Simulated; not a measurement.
System: MgCdTe2, space group R3m (No. 160), 4 atoms in the primitive cell, relaxed with r2SCAN; a = 4.610 Å, c = 22.501 Å (hexagonal axes). Starting point: PBE, built-in PAW set, no spin polarisation, no spin-orbit coupling, 4×4×4 k mesh, 420 eV cutoff, fixed occupations. Many-body step: G0W0 with empty bands 412, screening cutoff 120 eV and frequency treatment contour deformation.

In PBE the smallest gap over these k points is 1.31 eV, with direct gaps of 1.31 eV at Γ, 2.39 eV at Z and 2.83 eV at F.

What does G0W0 give?

Over the k points that were corrected, the smallest gap goes from 1.31 eV in PBE (direct at Γ) to 2.16 eV in G0W0 (direct at Γ), a change of +0.85 eV (+65 %). Counted from the valence top, the lowest empty level moves by +0.85 eV at Γ, +0.88 eV at Z and +0.84 eV at F; over the 6 points that were corrected the shifts run from +0.84 to +0.89 eV: a spread of 0.05 eV on a mean of 0.86 eV, so one scissor shift describes this level well. The quasiparticle weight (renormalisation factor) lies between 0.75 and 0.78 for the top filled and first empty levels.

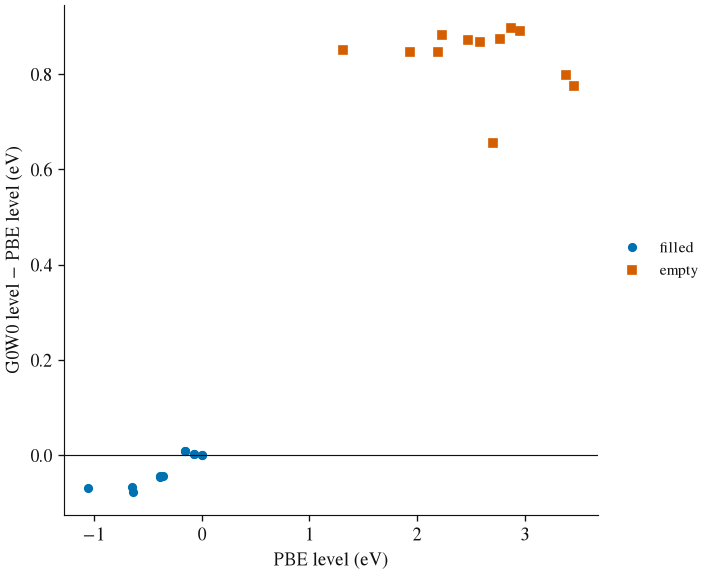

Change of each level from PBE to G0W0 against its PBE energy, both sets counted from their own valence top.

| k point | PBE direct gap (eV) | G0W0 direct gap (eV) |
| --- | --- | --- |
| Γ | 1.31 | 2.16 |
| Z | 2.39 | 3.26 |
| F | 2.83 | 3.76 |

The filled d shell of Cd makes such GW gaps lie low. Spin-orbit coupling is left out, which matters for Te. The k mesh is thin for GW. The cell comes from a database of computed structures, and whether it is the stable form of this composition wasn't checked. Bands, cutoffs and mesh are finite, so these values aren't at the basis limit.

The run behind this (4 atoms in its input) took 14 min of wall time on 2 threads of Intel Xeon Platinum 8259CL (Skylake/Cascade Lake), with a peak memory of 1.8 GiB. Command: `dft run input.yaml --threads 2 --pin off --max-ram 2211MiB --backend cpu --events-out ev --progress --plain --runs-dir out`. The host was shared, and the program was a development build.
